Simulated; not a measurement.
Take the following structure.

```
Hf Pt
1.0
     3.36971    0.00000    0.00000
     0.00000   10.32029    0.00000
     0.00000    0.00000    4.26314
Hf Pt
4 4
Direct
  0.50000 0.64231 0.75000
  0.00000 0.85769 0.25000
  0.00000 0.14231 0.75000
  0.50000 0.35769 0.25000
  0.50000 0.90688 0.75000
  0.00000 0.59312 0.25000
  0.00000 0.40688 0.75000
  0.50000 0.09312 0.25000
```

Question: What does this file describe?

Answer: Chemical formula HfPt. It takes space group Cmcm (No. 63) on a base-centred orthorhombic lattice. In the cell are 4 Hf, 4 Pt, which makes 4 formula units. The neighbours of Hf are seven Pt at 2.73 to 2.96 Å. Around each Pt lie seven Hf and two Pt (2.73 to 2.96 Å to Hf, 2.87 Å to Pt). Some metal-metal contacts may not be counted. The bonds build a three-dimensional framework.

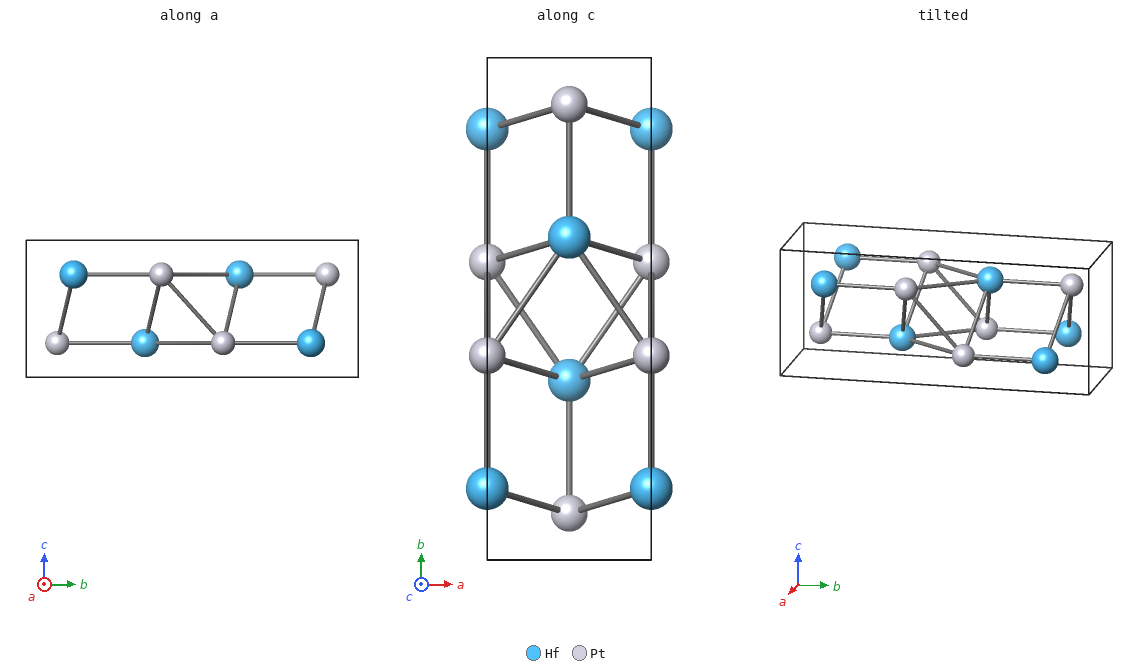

The figure gives a ball-and-stick picture of the atoms, viewed along the a axis, along the c axis and slightly off an axis. The wireframe shows the conventional unit cell. Colours: hafnium blue, platinum light grey.

The starting point was a structure listed in the Materials Project. Earlier steps of the study may have refined or changed the cell and positions. A calculation with the program used it as input.

At this level of theory the cell isn't at rest (compressed, at 5 GPa), so its distances can differ from those at equilibrium, the more so the softer the solid.

Timing: the PBE single point behind this (4 atoms in its input) needed 1.4 s (wall time) on 4 threads of Intel Xeon Platinum 8559C (Emerald Rapids). Command: `dft run input.yaml --threads 4 --pin off --max-ram 8192MiB --backend cpu --events-out ev --progress --plain --runs-dir out`. The host was shared, and the program was a development build.
